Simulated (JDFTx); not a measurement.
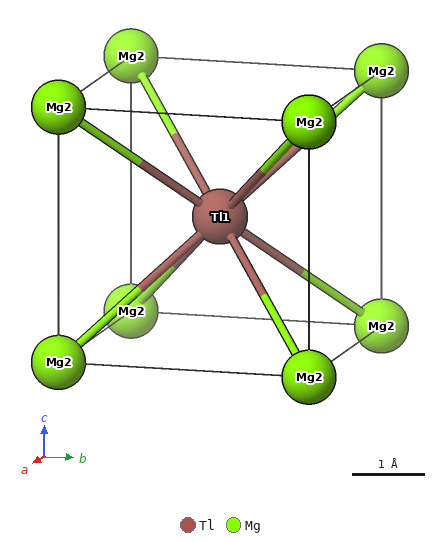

**Figure 1.** The structure as given in the input (ball-and-stick view of the cell of the calculation, seen slightly off an axis; atoms are numbered from 1 in the order of the input). An atom can appear more than once, as a periodic image. Near neighbours in the periodic cell (some may lie outside the picture): Tl has 8 Mg at 3.14 Å; Mg has 8 Tl at 3.14 Å.

Run report: MgTl, geometry relaxation (part 1 of 2)

MgTl (2 atoms in the cell), computed with Kohn-Sham DFT of a periodic cell, r2SCAN, SG15-PBE-1.2, no spin polarisation (JDFTx 1.7.0 (patched build)).

The structure derives from an entry of the Crystallography Open Database.

**The program's output**
```
*************** JDFTx 1.7.0 (patched build) ***************

Input parsed successfully to the following command list (including defaults):
[... the input with its defaults ...]

---------- Setting up symmetries ----------

Found 48 point-group symmetries of the bravais lattice
Found 48 space-group symmetries with basis
Applied RMS atom displacement 0 bohrs to make symmetries exact.

---------- Initializing the Grid ----------
R =
[      6.85593            0            0  ]
[            0      6.85593            0  ]
[            0            0      6.85593  ]
unit cell volume = 322.254
G =
[    0.91646          0          0  ]
[          0    0.91646          0  ]
[          0          0    0.91646  ]
Minimum fftbox size, Smin = [  56  56  56  ]
Chosen fftbox size, S = [  56  56  56  ]

---------- Initializing tighter grid for wavefunction operations ----------
R =
[      6.85593            0            0  ]
[            0      6.85593            0  ]
[            0            0      6.85593  ]
unit cell volume = 322.254
G =
[    0.91646          0          0  ]
[          0    0.91646          0  ]
[          0          0    0.91646  ]
Minimum fftbox size, Smin = [  40  40  40  ]
Chosen fftbox size, S = [  40  40  40  ]

---------- Exchange Correlation functional ----------
Initialized LibXC exchange functional 'Re-regularized SCAN exchange by Furness et al'
Initialized LibXC correlation functional 'Re-regularized SCAN correlation by Furness et al'

---------- Setting up pseudopotentials ----------
Width of ionic core gaussian charges (only for fluid interactions / plotting) set to 0

Reading pseudopotential file 'pseudo/Tl.upf':
  'Tl' pseudopotential, 'PBE' functional
  Generated using ONCVPSP code by D. R. Hamann
  13 valence electrons, 0 orbitals, 8 projectors, 602 radial grid points, with lMax = 3
  Core radius for overlap checks: 2.78 bohrs.

Reading pseudopotential file 'pseudo/Mg.upf':
  'Mg' pseudopotential, 'PBE' functional
  Generated using ONCVPSP code by D. R. Hamann
  10 valence electrons, 0 orbitals, 4 projectors, 602 radial grid points, with lMax = 1
  Core radius for overlap checks: 2.17 bohrs.

Initialized 2 species with 2 total atoms.

Folded 1 k-points by 3x3x3 to 27 k-points.

---------- Setting up k-points, bands, fillings ----------
Reduced to 4 k-points under symmetry.
Computing the number of bands and number of electrons
Calculating initial fillings.
nElectrons:  23.000000   nBands: 18   nStates: 4

----- Setting up reduced wavefunction bases (one per k-point) -----
average nbasis = 3903.667 , ideal nbasis = 3893.879

---------- Setting up ewald sum ----------
Optimum gaussian width for ewald sums = 2.436714 bohr.
Real space sum over 1331 unit cells with max indices [  5  5  5  ]
Reciprocal space sum over 2197 terms with max indices [  6  6  6  ]

---------- Allocating electronic variables ----------
Initializing wave functions:  (No orbitals for LCAO)  bandwidth-limited random numbers

--------- Lattice Minimization ---------

Setting the auxilliary hamiltonian equal to the subspace hamiltonian.

-------- Electronic minimization -----------
Will mix electronic and kinetic density at each iteration.
	FillingsUpdate:  mu: +0.866536500  nElectrons: 23.000000
	FillingsUpdate:  mu: +0.079050708  nElectrons: 23.000000
SCF: Cycle:  0   F: -96.313764346825508   dF: -3.687e+01   |Residual|: 7.419e+00   |deigs|: 1.979e+00
	FillingsUpdate:  mu: +0.221136023  nElectrons: 23.000000
SCF: Cycle:  1   F: -99.541447417978148   dF: -3.228e+00   |Residual|: 9.961e+00   |deigs|: 2.346e-01
	FillingsUpdate:  mu: -426.952748559  nElectrons: 23.000000
SCF: Cycle:  2   F: +302.265141446225016   dF: +4.018e+02   |Residual|: 1.217e+02   |deigs|: 1.166e+03
	FillingsUpdate:  mu: +0.539474837  nElectrons: 23.000000
SCF: Cycle:  3   F: -82.322905453621715   dF: -3.846e+02   |Residual|: 2.072e+01   |deigs|: 1.166e+03
	FillingsUpdate:  mu: +0.399636696  nElectrons: 23.000000
SCF: Cycle:  4   F: -98.831751482820422   dF: -1.651e+01   |Residual|: 3.884e+00   |deigs|: 1.775e+00
	FillingsUpdate:  mu: +0.360986373  nElectrons: 23.000000
SCF: Cycle:  5   F: -101.769977112349139   dF: -2.938e+00   |Residual|: 2.130e+00   |deigs|: 2.260e-01
	FillingsUpdate:  mu: +0.354943134  nElectrons: 23.000000
SCF: Cycle:  6   F: -101.924447266302607   dF: -1.545e-01   |Residual|: 1.270e+00   |deigs|: 8.626e-02
	FillingsUpdate:  mu: +0.350370956  nElectrons: 23.000000
SCF: Cycle:  7   F: -101.989851392094536   dF: -6.540e-02   |Residual|: 5.240e-01   |deigs|: 1.205e-01
	FillingsUpdate:  mu: +0.352943981  nElectrons: 23.000000
SCF: Cycle:  8   F: -102.000641118093341   dF: -1.079e-02   |Residual|: 3.958e-01   |deigs|: 4.511e-02
	FillingsUpdate:  mu: +0.354125894  nElectrons: 23.000000
SCF: Cycle:  9   F: -102.003053901676807   dF: -2.413e-03   |Residual|: 3.861e-01   |deigs|: 1.082e-02
	FillingsUpdate:  mu: +0.356353997  nElectrons: 23.000000
SCF: Cycle: 10   F: -102.002736956724107   dF: +3.169e-04   |Residual|: 4.232e-01   |deigs|: 1.634e-02
	FillingsUpdate:  mu: +0.356339676  nElectrons: 23.000000
SCF: Cycle: 11   F: -102.003057609773307   dF: -3.207e-04   |Residual|: 4.310e-01   |deigs|: 2.377e-03
	FillingsUpdate:  mu: +0.356431225  nElectrons: 23.000000
SCF: Cycle: 12   F: -102.003119028228298   dF: -6.142e-05   |Residual|: 4.436e-01   |deigs|: 1.260e-03
	FillingsUpdate:  mu: +0.360638198  nElectrons: 23.000000
SCF: Cycle: 13   F: -101.990554262145622   dF: +1.256e-02   |Residual|: 6.815e-01   |deigs|: 5.479e-02
	FillingsUpdate:  mu: +0.354873069  nElectrons: 23.000000
SCF: Cycle: 14   F: -101.997139142167669   dF: -6.585e-03   |Residual|: 6.491e-01   |deigs|: 1.557e-02
	FillingsUpdate:  mu: +0.353241485  nElectrons: 23.000000
SCF: Cycle: 15   F: -102.001898027314496   dF: -4.759e-03   |Residual|: 4.756e-01   |deigs|: 3.897e-02
	FillingsUpdate:  mu: +0.353098966  nElectrons: 23.000000
SCF: Cycle: 16   F: -102.001951310928050   dF: -5.328e-05   |Residual|: 3.912e-01   |deigs|: 1.833e-02
	FillingsUpdate:  mu: +0.356768041  nElectrons: 23.000000
SCF: Cycle: 17   F: -102.002934574817132   dF: -9.833e-04   |Residual|: 1.137e-01   |deigs|: 1.164e-02
	FillingsUpdate:  mu: +0.355983382  nElectrons: 23.000000
SCF: Cycle: 18   F: -102.003387438079400   dF: -4.529e-04   |Residual|: 4.636e-02   |deigs|: 4.109e-03
	FillingsUpdate:  mu: +0.355520717  nElectrons: 23.000000
SCF: Cycle: 19   F: -102.003470690084299   dF: -8.325e-05   |Residual|: 9.616e-03   |deigs|: 2.369e-03
	FillingsUpdate:  mu: +0.355487544  nElectrons: 23.000000
SCF: Cycle: 20   F: -102.003473662323685   dF: -2.972e-06   |Residual|: 1.458e-03   |deigs|: 6.211e-04
	FillingsUpdate:  mu: +0.355426540  nElectrons: 23.000000
SCF: Cycle: 21   F: -102.003474083394451   dF: -4.211e-07   |Residual|: 8.344e-04   |deigs|: 9.291e-05
	FillingsUpdate:  mu: +0.355396298  nElectrons: 23.000000
SCF: Cycle: 22   F: -102.003474158701223   dF: -7.531e-08   |Residual|: 2.199e-04   |deigs|: 4.565e-05
	FillingsUpdate:  mu: +0.355386197  nElectrons: 23.000000
SCF: Cycle: 23   F: -102.003474171339292   dF: -1.264e-08   |Residual|: 8.830e-05   |deigs|: 2.762e-05
	FillingsUpdate:  mu: +0.355385164  nElectrons: 23.000000
SCF: Cycle: 24   F: -102.003474173202292   dF: -1.863e-09   |Residual|: 4.052e-05   |deigs|: 1.492e-05
	FillingsUpdate:  mu: +0.355384041  nElectrons: 23.000000
SCF: Cycle: 25   F: -102.003474173670782   dF: -4.685e-10   |Residual|: 1.792e-05   |deigs|: 1.713e-05
	FillingsUpdate:  mu: +0.355384158  nElectrons: 23.000000
SCF: Cycle: 26   F: -102.003474173752963   dF: -8.218e-11   |Residual|: 1.038e-05   |deigs|: 1.526e-05
SCF: Converged (|Delta E|<1.000000e-09 for 2 iters).

Setting wave functions to eigenvectors of Hamiltonian
# Lattice vectors:
R =
[      6.85593            0            0  ]
[            0      6.85593            0  ]
[            0            0      6.85593  ]
unit cell volume = 322.254

# Strain tensor in Cartesian coordinates:
[            0            0            0  ]
[            0            0            0  ]
[            0            0            0  ]

# Stress tensor in Cartesian coordinates [Eh/a0^3]:
[  -0.00010708            0            0  ]
[            0  -0.00010708            0  ]
[            0            0  -0.00010708  ]

# Ionic positions in lattice coordinates:
ion Tl   0.500000000000000   0.500000000000000   0.500000000000000 1
ion Mg   0.000000000000000   0.000000000000000   0.000000000000000 1

# Forces in Cartesian coordinates:
force Tl  -0.000000000000000   0.000000000000000   0.000000000000000 1
force Mg   0.000000000000000   0.000000000000000   0.000000000000000 1

# Energy components:
   Eewald =      -70.8683495353830182
       EH =       23.9308158809250742
     Eloc =      -67.2379676592793203
      Enl =      -25.4878062698686989
      Exc =      -13.1333902083052845
       KE =       50.7941677345632456
-------------------------------------
     Etot =     -102.0025300573479967
       TS =        0.0009441164049699
-------------------------------------
        F =     -102.0034741737529629

LatticeMinimize: Iter:   0  F: -102.003474173752963  |grad|_K:  8.718e-03

-------- Electronic minimization -----------
Will mix electronic and kinetic density at each iteration.
	FillingsUpdate:  mu: +0.355384158  nElectrons: 23.000000
	FillingsUpdate:  mu: +0.354271998  nElectrons: 23.000000
SCF: Cycle:  0   F: -102.003526421585576   dF: -6.507e-05   |Residual|: 3.707e-02   |deigs|: 1.832e-04
	FillingsUpdate:  mu: +0.354349261  nElectrons: 23.000000
SCF: Cycle:  1   F: -102.003544050781088   dF: -1.763e-05   |Residual|: 1.766e-02   |deigs|: 9.661e-04
	FillingsUpdate:  mu: +0.354395560  nElectrons: 23.000000
SCF: Cycle:  2   F: -102.003548314302762   dF: -4.264e-06   |Residual|: 2.838e-03   |deigs|: 8.048e-04
	FillingsUpdate:  mu: +0.354373852  nElectrons: 23.000000
SCF: Cycle:  3   F: -102.003548756922783   dF: -4.426e-07   |Residual|: 1.382e-03   |deigs|: 1.899e-04
	FillingsUpdate:  mu: +0.354379599  nElectrons: 23.000000
SCF: Cycle:  4   F: -102.003548815799164   dF: -5.888e-08   |Residual|: 4.913e-04   |deigs|: 8.495e-05
	FillingsUpdate:  mu: +0.354385140  nElectrons: 23.000000
SCF: Cycle:  5   F: -102.003548824977713   dF: -9.179e-09   |Residual|: 5.062e-04   |deigs|: 2.272e-05
	FillingsUpdate:  mu: +0.354389578  nElectrons: 23.000000
SCF: Cycle:  6   F: -102.003548831371546   dF: -6.394e-09   |Residual|: 8.227e-05   |deigs|: 2.694e-05
	FillingsUpdate:  mu: +0.354389661  nElectrons: 23.000000
SCF: Cycle:  7   F: -102.003548831923155   dF: -5.516e-10   |Residual|: 7.571e-05   |deigs|: 1.035e-05
	FillingsUpdate:  mu: +0.354392911  nElectrons: 23.000000
SCF: Cycle:  8   F: -102.003548832426674   dF: -5.035e-10   |Residual|: 7.120e-06   |deigs|: 2.603e-05
SCF: Converged (|Delta E|<1.000000e-09 for 2 iters).

Setting wave functions to eigenvectors of Hamiltonian
LatticeMinimize: 	Wolfe criterion not satisfied: alpha: 1  (E-E0)/|gdotd0|: -0.982371  gdotd/gdotd0: 0.965334 (taking cubic step)

-------- Electronic minimization -----------
Will mix electronic and kinetic density at each iteration.
	FillingsUpdate:  mu: +0.354392911  nElectrons: 23.000000
	FillingsUpdate:  mu: +0.352177001  nElectrons: 23.000000
SCF: Cycle:  0   F: -102.003601515521481   dF: -2.608e-04   |Residual|: 7.403e-02   |deigs|: 2.963e-05
	FillingsUpdate:  mu: +0.352329585  nElectrons: 23.000000
SCF: Cycle:  1   F: -102.003671451023067   dF: -6.994e-05   |Residual|: 3.516e-02   |deigs|: 1.924e-03
	FillingsUpdate:  mu: +0.352422495  nElectrons: 23.000000
SCF: Cycle:  2   F: -102.003688189771296   dF: -1.674e-05   |Residual|: 5.383e-03   |deigs|: 1.604e-03
	FillingsUpdate:  mu: +0.352381678  nElectrons: 23.000000
SCF: Cycle:  3   F: -102.003689885279755   dF: -1.696e-06   |Residual|: 2.496e-03   |deigs|: 3.495e-04
	FillingsUpdate:  mu: +0.352389977  nElectrons: 23.000000
SCF: Cycle:  4   F: -102.003690095417468   dF: -2.101e-07   |Residual|: 8.154e-04   |deigs|: 1.406e-04
	FillingsUpdate:  mu: +0.352402052  nElectrons: 23.000000
SCF: Cycle:  5   F: -102.003690132241061   dF: -3.682e-08   |Residual|: 9.221e-04   |deigs|: 4.584e-05
	FillingsUpdate:  mu: +0.352411657  nElectrons: 23.000000
SCF: Cycle:  6   F: -102.003690153343499   dF: -2.110e-08   |Residual|: 1.956e-04   |deigs|: 4.731e-05
	FillingsUpdate:  mu: +0.352412179  nElectrons: 23.000000
SCF: Cycle:  7   F: -102.003690155421552   dF: -2.078e-09   |Residual|: 1.555e-04   |deigs|: 1.729e-05
	FillingsUpdate:  mu: +0.352418395  nElectrons: 23.000000
SCF: Cycle:  8   F: -102.003690156993599   dF: -1.572e-09   |Residual|: 1.889e-05   |deigs|: 8.895e-06
	FillingsUpdate:  mu: +0.352418921  nElectrons: 23.000000
SCF: Cycle:  9   F: -102.003690157126513   dF: -1.329e-10   |Residual|: 2.032e-05   |deigs|: 2.578e-06
	FillingsUpdate:  mu: +0.352419133  nElectrons: 23.000000
SCF: Cycle: 10   F: -102.003690157160122   dF: -3.361e-11   |Residual|: 1.391e-05   |deigs|: 1.942e-06
SCF: Converged (|Delta E|<1.000000e-09 for 2 iters).

Setting wave functions to eigenvectors of Hamiltonian
# Lattice vectors:
R =
[      6.87103            0            0  ]
[            0      6.87103            0  ]
[            0            0      6.87103  ]
unit cell volume = 324.389

# Strain tensor in Cartesian coordinates:
[   0.00220348            0            0  ]
[            0   0.00220348            0  ]
[            0            0   0.00220348  ]

# Stress tensor in Cartesian coordinates [Eh/a0^3]:
[ -9.53108e-05            0            0  ]
[            0 -9.53108e-05            0  ]
[            0            0 -9.53108e-05  ]

# Ionic positions in lattice coordinates:
ion Tl   0.500000000000000   0.500000000000000   0.500000000000000 1
ion Mg   0.000000000000000   0.000000000000000   0.000000000000000 1

# Forces in Cartesian coordinates:
force Tl   0.000000000000000   0.000000000000000  -0.000000000000000 1
force Mg  -0.000000000000000  -0.000000000000000  -0.000000000000000 1

# Energy components:
   Eewald =      -70.7125358297340227
       EH =       24.0146409309019333
     Eloc =      -67.4750048039487922
      Enl =      -25.4907727320941966
      Exc =      -13.1304638355548082
       KE =       50.7913901487091906
-------------------------------------
     Etot =     -102.0027461217207190
       TS =        0.0009440354394058
-------------------------------------
        F =     -102.0036901571601220

LatticeMinimize: Iter:   1  F: -102.003690157160122  |grad|_K:  7.811e-03  alpha:  3.000e+00  linmin: -1.000e+00
```

Launch command: `jdftx -c 1 -i MgTl.in -o MgTl.out`.
